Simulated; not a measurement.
**Run report: Ta$_{3}$Si, geometry relaxation (part 3 of 3)**

Ta$_{3}$Si (slab, 16 atoms in the cell); DFT PBEsol, scalar-relativistic, plane waves, PAW, no spin polarisation; cutoff 420 eV, 5×5×1 k-mesh, Gaussian smearing of 0.1 eV. The structure derives from a Materials Project entry. The input holds or restrains some coordinates. It belongs to a series of runs on one base structure; here: clean slab, lower half held.

Geometry of the input (Å; fractional positions):
```
6.1368  0.0000  0.0000
0.0000  6.1368  0.0000
0.0000  0.0000  22.0398
Ta 0.8369  0.3369  0.3857
Ta 0.6631  0.8369  0.3857
Ta 0.1631  0.6631  0.3857
Ta 0.3369  0.1631  0.3857
Si 0.5000  0.5000  0.4428
Si 0.0000  0.0000  0.4428
Ta 0.3369  0.8369  0.5000
Ta 0.1631  0.3369  0.5000
Ta 0.6631  0.1631  0.5000
Ta 0.8369  0.6631  0.5000
Si 0.0000  0.0000  0.5572
Si 0.5000  0.5000  0.5572
Ta 0.8369  0.3369  0.6143
Ta 0.6631  0.8369  0.6143
Ta 0.1631  0.6631  0.6143
Ta 0.3369  0.1631  0.6143
```

Output, continued
```
  k-point 5: bands = ["-65.4497", "-65.4478", "-65.4210", "-65.4207", "-65.3171", "-65.3153", "-65.2767", "-65.2765", "-65.0203", "-65.0185", "-64.9960", "-64.9957", "-32.1079", "-32.0948", "-32.0728", "-32.0487", "-32.0457", "-32.0330", "-32.0084", "-31.9920", "-31.9855", "-31.9730", "-31.9611", "-31.9538", "-31.9374", "-31.9329", "-31.9251", "-31.9056", "-31.8874", "-31.8579", "-31.8269", "-31.8020", "-31.6971", "-31.6839", "-31.6548", "-31.6346", "-31.6258", "-31.6053", "-31.6053", "-31.5900", "-31.4828", "-31.4781", "-31.3776", "-31.3708", "-31.3018", "-31.3007", "-31.2565", "-31.2471", "-7.5540", "-7.3599", "-5.4361", "-5.3790", "-3.9026", "-3.7568", "-2.1373", "-2.0631", "-1.9726", "-1.8248", "-1.1824", "-1.1104", "-0.9199", "-0.8570", "-0.6710", "-0.5542", "-0.1538", "-0.0841", "0.0800", "0.1020", "0.3555", "0.5007", "0.5492", "0.6903", "0.8194", "0.8950", "0.9228", "0.9421", "1.3476", "1.5018", "1.5730", "1.7004", "1.7133", "1.7576", "1.8910", "2.0610", "2.4182", "2.6909", "2.9496", "3.0416", "3.0812", "3.2884", "3.3832", "3.5647", "3.6516", "3.7706", "3.8819", "3.9043", "3.9627", "4.1044", "4.2314", "4.4067", "4.4875", "4.5847", "4.7182", "4.8358"]
--- Relaxed structure (5 steps of the walk, 5 accepted, 0 SCFs on fresh bases) ---
  F+E_penalty+E_count = -120157.04619231 eV   max|allowed force component| = 1.190e-2 eV/Å
  atoms:
    - { symbol: Ta, position: [0.8369338060999999, 0.33693380609999996, 0.385665954] }
    - { symbol: Ta, position: [0.6630661938999999, 0.8369338060999999, 0.385665954] }
    - { symbol: Ta, position: [0.16306619389999996, 0.6630661938999999, 0.385665954] }
    - { symbol: Ta, position: [0.33693380609999996, 0.16306619389999996, 0.385665954] }
    - { symbol: Si, position: [0.49999999999999994, 0.49999999999999994, 0.442832977] }
    - { symbol: Si, position: [0.0, 0.0, 0.442832977] }
    - { symbol: Ta, position: [0.33449761258597843, 0.8344976125859783, 0.49784436375644114] }
    - { symbol: Ta, position: [0.1655023874140215, 0.33449761258597843, 0.49784436375644114] }
    - { symbol: Ta, position: [0.6655023874140215, 0.1655023874140215, 0.49784436375644114] }
    - { symbol: Ta, position: [0.8344976125859783, 0.6655023874140215, 0.49784436375644114] }
    - { symbol: Si, position: [-5.64903565827041e-34, 7.532047544360546e-34, 0.5580572415064297] }
    - { symbol: Si, position: [0.49999999999999994, 0.49999999999999994, 0.5580572415064297] }
    - { symbol: Ta, position: [0.8415076325803239, 0.3415076325803239, 0.6072142317198969] }
    - { symbol: Ta, position: [0.6584923674196759, 0.8415076325803239, 0.6072142317198969] }
    - { symbol: Ta, position: [0.15849236741967604, 0.6584923674196759, 0.6072142317198969] }
    - { symbol: Ta, position: [0.3415076325803239, 0.15849236741967604, 0.6072142317198969] }
```

Trajectory as extended XYZ (Å, eV, eV/Å), 5 frames, from step=1 to step=5
```
16
Lattice="6.1368 0.0000 0.0000 0.0000 6.1368 0.0000 0.0000 0.0000 22.0398" Properties=species:S:1:pos:R:3:forces:R:3 step=1 energy=-120156.70479
Ta    5.1361    2.0677    8.5000    0.1198   0.1198   0.9303
Ta    4.0691    5.1361    8.5000   -0.1198   0.1198   0.9303
Ta    1.0007    4.0691    8.5000   -0.1198  -0.1198   0.9303
Ta    2.0677    1.0007    8.5000    0.1198  -0.1198   0.9303
Si    3.0684    3.0684    9.7599    0.0000   0.0000  -0.9317
Si    0.0000    0.0000    9.7599    0.0000   0.0000  -0.9317
Ta    2.0677    5.1361   11.0199   -0.1254  -0.1254   0.0000
Ta    1.0007    2.0677   11.0199    0.1254  -0.1254   0.0000
Ta    4.0691    1.0007   11.0199    0.1254   0.1254   0.0000
Ta    5.1361    4.0691   11.0199   -0.1254   0.1254   0.0000
Si    0.0000    0.0000   12.2798    0.0000   0.0000   0.9317
Si    3.0684    3.0684   12.2798    0.0000   0.0000   0.9317
Ta    5.1361    2.0677   13.5398    0.1198   0.1198  -0.9303
Ta    4.0691    5.1361   13.5398   -0.1198   0.1198  -0.9303
Ta    1.0007    4.0691   13.5398   -0.1198  -0.1198  -0.9303
Ta    2.0677    1.0007   13.5398    0.1198  -0.1198  -0.9303
16
Lattice="6.1368 0.0000 0.0000 0.0000 6.1368 0.0000 0.0000 0.0000 22.0398" Properties=species:S:1:pos:R:3:forces:R:3 step=2 energy=-120156.96270
Ta    5.1361    2.0677    8.5000    0.2042   0.2042   0.7662
Ta    4.0691    5.1361    8.5000   -0.2042   0.2042   0.7662
Ta    1.0007    4.0691    8.5000   -0.2042  -0.2042   0.7662
Ta    2.0677    1.0007    8.5000    0.2042  -0.2042   0.7662
Si    3.0684    3.0684    9.7599    0.0000   0.0000  -1.1013
Si    0.0000    0.0000    9.7599    0.0000   0.0000  -1.1013
Ta    2.0514    5.1198   11.0132   -0.0204  -0.0204  -0.6450
Ta    1.0170    2.0514   11.0132    0.0204  -0.0204  -0.6450
Ta    4.0853    1.0170   11.0132    0.0204   0.0204  -0.6450
Ta    5.1198    4.0853   11.0132   -0.0204   0.0204  -0.6450
Si    0.0000    0.0000   12.2980    0.0000   0.0000   0.1338
Si    3.0684    3.0684   12.2980    0.0000   0.0000   0.1338
Ta    5.1791    2.1107   13.3546   -0.1886  -0.1886   0.3629
Ta    4.0260    5.1791   13.3546    0.1886  -0.1886   0.3629
Ta    0.9576    4.0260   13.3546    0.1886   0.1886   0.3629
Ta    2.1107    0.9576   13.3546   -0.1886   0.1886   0.3629
16
Lattice="6.1368 0.0000 0.0000 0.0000 6.1368 0.0000 0.0000 0.0000 22.0398" Properties=species:S:1:pos:R:3:forces:R:3 step=3 energy=-120157.04266
Ta    5.1361    2.0677    8.5000    0.1738   0.1738   0.6493
Ta    4.0691    5.1361    8.5000   -0.1738   0.1738   0.6493
Ta    1.0007    4.0691    8.5000   -0.1738  -0.1738   0.6493
Ta    2.0677    1.0007    8.5000    0.1738  -0.1738   0.6493
Si    3.0684    3.0684    9.7599    0.0000   0.0000  -1.2893
Si    0.0000    0.0000    9.7599    0.0000   0.0000  -1.2893
Ta    2.0535    5.1219   10.9755   -0.0078  -0.0078  -0.1172
Ta    1.0148    2.0535   10.9755    0.0078  -0.0078  -0.1172
Ta    4.0832    1.0148   10.9755    0.0078   0.0078  -0.1172
Ta    5.1219    4.0832   10.9755   -0.0078   0.0078  -0.1172
Si    0.0000    0.0000   12.2845    0.0000   0.0000   0.1358
Si    3.0684    3.0684   12.2845    0.0000   0.0000   0.1358
Ta    5.1659    2.0975   13.3736   -0.0294  -0.0294   0.0441
Ta    4.0392    5.1659   13.3736    0.0294  -0.0294   0.0441
Ta    0.9708    4.0392   13.3736    0.0294   0.0294   0.0441
Ta    2.0975    0.9708   13.3736   -0.0294   0.0294   0.0441
16
Lattice="6.1368 0.0000 0.0000 0.0000 6.1368 0.0000 0.0000 0.0000 22.0398" Properties=species:S:1:pos:R:3:forces:R:3 step=4 energy=-120157.04619
Ta    5.1361    2.0677    8.5000    0.1700   0.1700   0.6509
Ta    4.0691    5.1361    8.5000   -0.1700   0.1700   0.6509
Ta    1.0007    4.0691    8.5000   -0.1700  -0.1700   0.6509
Ta    2.0677    1.0007    8.5000    0.1700  -0.1700   0.6509
Si    3.0684    3.0684    9.7599    0.0000   0.0000  -1.2624
Si    0.0000    0.0000    9.7599    0.0000   0.0000  -1.2624
Ta    2.0527    5.1211   10.9724   -0.0068  -0.0068  -0.0065
Ta    1.0156    2.0527   10.9724    0.0068  -0.0068  -0.0065
Ta    4.0840    1.0156   10.9724    0.0068   0.0068  -0.0065
Ta    5.1211    4.0840   10.9724   -0.0068   0.0068  -0.0065
Si    0.0000    0.0000   12.2995    0.0000   0.0000  -0.0118
Si    3.0684    3.0684   12.2995    0.0000   0.0000  -0.0118
Ta    5.1641    2.0957   13.3829    0.0013   0.0013  -0.0073
Ta    4.0410    5.1641   13.3829   -0.0013   0.0013  -0.0073
Ta    0.9726    4.0410   13.3829   -0.0013  -0.0013  -0.0073
Ta    2.0957    0.9726   13.3829    0.0013  -0.0013  -0.0073
16
Lattice="6.1368 0.0000 0.0000 0.0000 6.1368 0.0000 0.0000 0.0000 22.0398" Properties=species:S:1:pos:R:3:forces:R:3 step=5 energy=-120157.04619
Ta    5.1361    2.0677    8.5000    0.1700   0.1700   0.6509
Ta    4.0691    5.1361    8.5000   -0.1700   0.1700   0.6509
Ta    1.0007    4.0691    8.5000   -0.1700  -0.1700   0.6509
Ta    2.0677    1.0007    8.5000    0.1700  -0.1700   0.6509
Si    3.0684    3.0684    9.7599    0.0000   0.0000  -1.2624
Si    0.0000    0.0000    9.7599    0.0000   0.0000  -1.2624
Ta    2.0527    5.1211   10.9724   -0.0068  -0.0068  -0.0065
Ta    1.0156    2.0527   10.9724    0.0068  -0.0068  -0.0065
Ta    4.0840    1.0156   10.9724    0.0068   0.0068  -0.0065
Ta    5.1211    4.0840   10.9724   -0.0068   0.0068  -0.0065
Si    0.0000    0.0000   12.2995    0.0000   0.0000  -0.0119
Si    3.0684    3.0684   12.2995    0.0000   0.0000  -0.0119
Ta    5.1641    2.0957   13.3829    0.0014   0.0014  -0.0073
Ta    4.0410    5.1641   13.3829   -0.0014   0.0014  -0.0073
Ta    0.9726    4.0410   13.3829   -0.0014  -0.0014  -0.0073
Ta    2.0957    0.9726   13.3829    0.0014  -0.0014  -0.0073
```

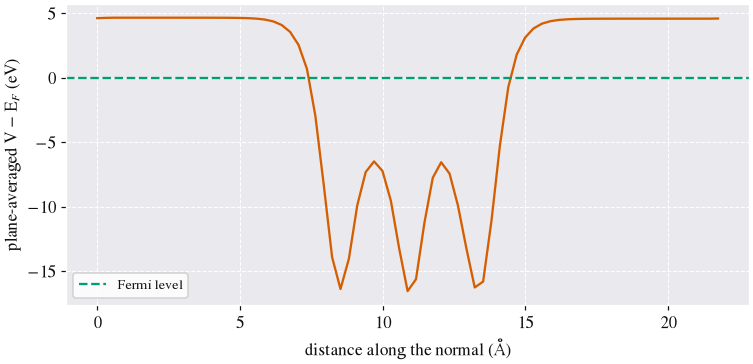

Plane average of the electrostatic potential energy of an electron across the cell, from the Fermi level. The vacuum level lies 4.58 eV above the Fermi level on the upper side and 4.66 eV on the lower.

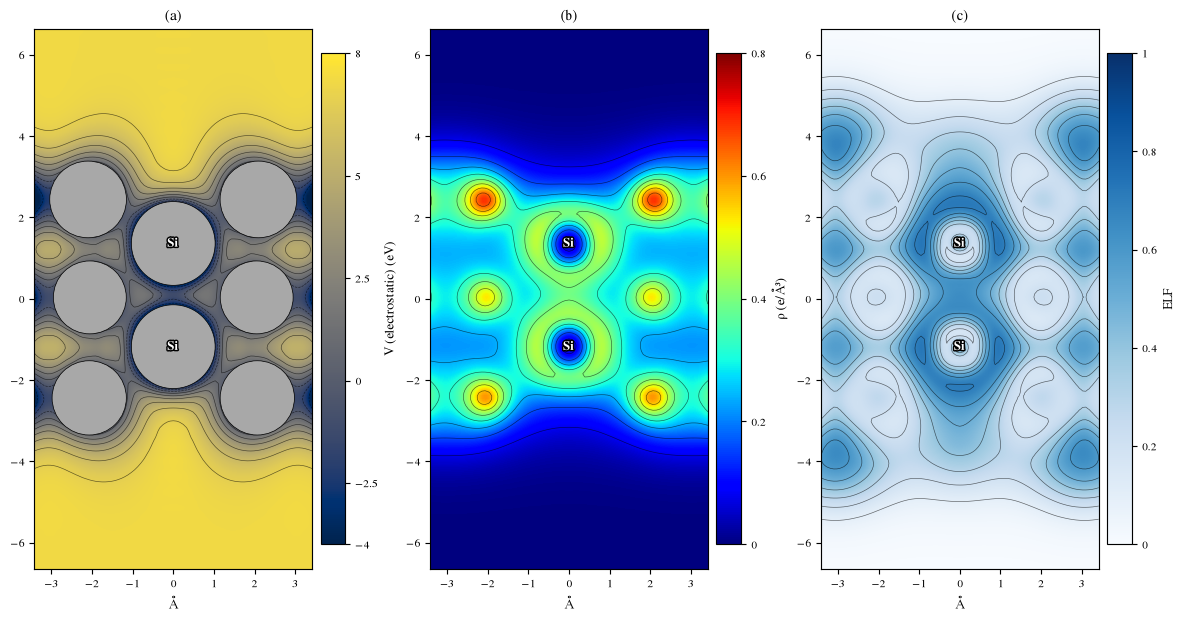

(a) electrostatic potential (local pseudopotential plus Hartree) felt by an electron; (b) valence charge density (pseudo); (c) ELF on the (100) plane of the calculation cell, a cut from vacuum to vacuum. Grey discs, where drawn, cover atomic cores. Si–Si (2.54 Å): the density is about 0.39 e/Å³ at the midpoint, a local maximum along the line; the ELF peaks at about 0.65 between the atoms. The density dies away to nearly zero in the vacuum. The fields are those of the smooth PAW valence density.

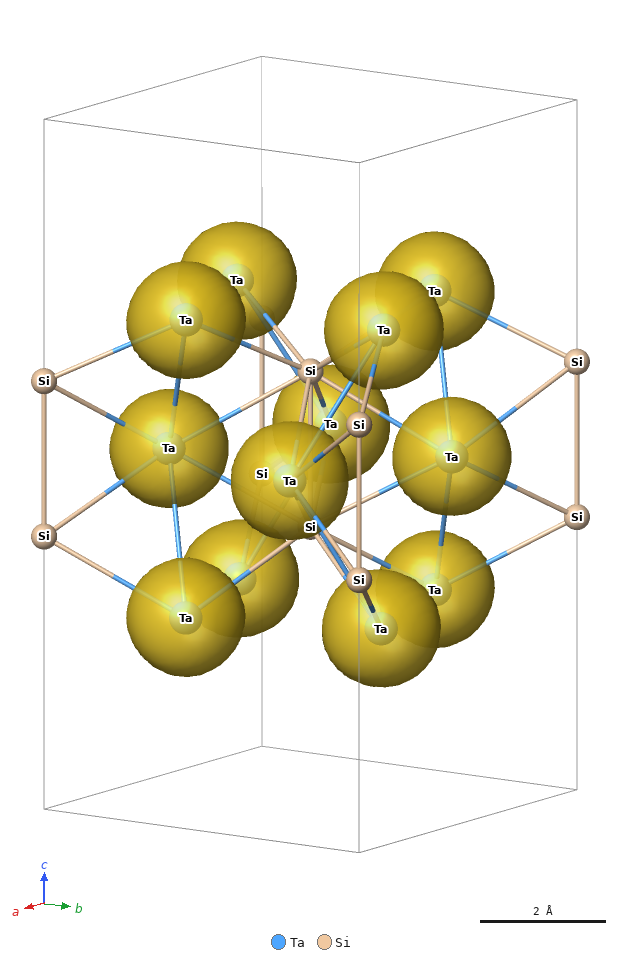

Isosurface of the valence electron density at 0.8 e/Å³ (yellow), seen at an oblique angle. Sticks mark near contacts. At this value the density breaks into separate islands; it holds about 60 % of the electrons treated as valence (semicore included). It is pinched off along the Si–Si (2.54 Å), Ta–Si (2.55 Å), Ta–Ta (2.75 Å) and Ta–Si (2.62 Å) contacts. On the grid the lowest density along these lines, outside the cores, is 0.39 e/Å³ (Si–Si, 2.54 Å), 0.41 e/Å³ (Ta–Si, 2.55 Å), 0.35 e/Å³ (Ta–Ta, 2.75 Å) and 0.37 e/Å³ (Ta–Si, 2.62 Å).

Summary

```csv
quantity,value
outcome,converged under the restraints of the input
electrons treated,172
free energy,−120157.0462 eV
"work function, top face",4.58 eV
"work function, bottom face",4.66 eV
Fermi energy,2.692 eV
gap on the k-point mesh,none (metallic)
final volume,830.01 Å³
work function (upper face),4.58 eV
"largest force (length of the vector) at the end, held atoms and coordinates included",1.262 eV/Å
wall time,2 min (CPU time 3.8 min)
peak memory,1.5 GiB
```

Remarks

Spin–orbit coupling is left out, which matters for Ta.

Hardware used: 2 threads of Intel Xeon 6975P-C (Granite Rapids). The host was shared, and the program was a development build.
